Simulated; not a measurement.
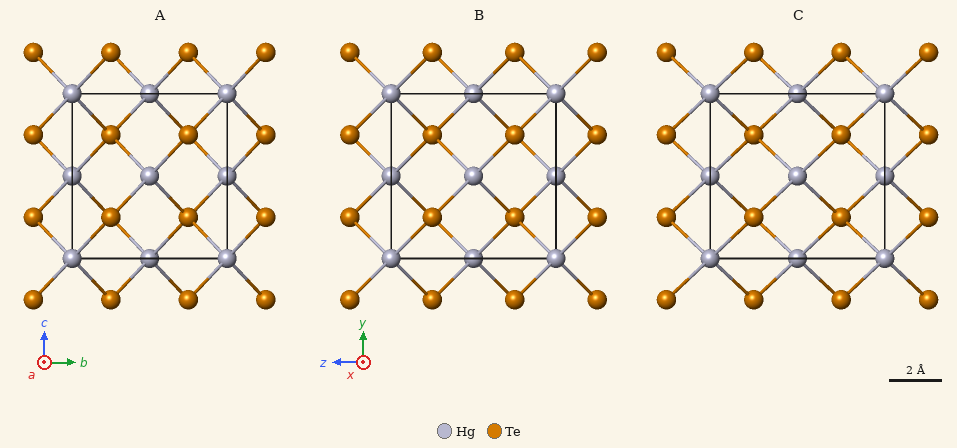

A scan of crystalline HgTe (F-43m) along one coordinate. x, y and z are the Cartesian axes of the input. A ball-and-stick model of the conventional cell (4 times the calculation's cell), seen along the a axis. Lengths and directions refer to the drawn axes.

Theory: DFT PBEsol, scalar-relativistic, plane waves, PAW. (plane-wave cutoff 420 eV; k-point mesh 14 × 14 × 14; occupations gaussian; smearing width 0.15 eV; no spin polarisation). Energies (free energies at the smearing named) are counted from the cell as listed in its source, which wasn't relaxed.

Question: Which coordinate changes from frame to frame?

Answer: The cell is strained along z alone, with the atoms kept at their fractional coordinates. In the frames the strain is −0.06 (A), 0.00 (B), 0.06 (C). Their energies are 39.8 meV/atom, 0.0 meV/atom, 4.4 meV/atom.

Timing: 8 of the runs behind this (PBEsol single point; inputs of 2 atoms) took 41 to 69 s of wall time each (median 61 s), on one thread of Intel Xeon at 2.5 GHz (Skylake/Cascade Lake). The hosts were shared, and the program was a development build.
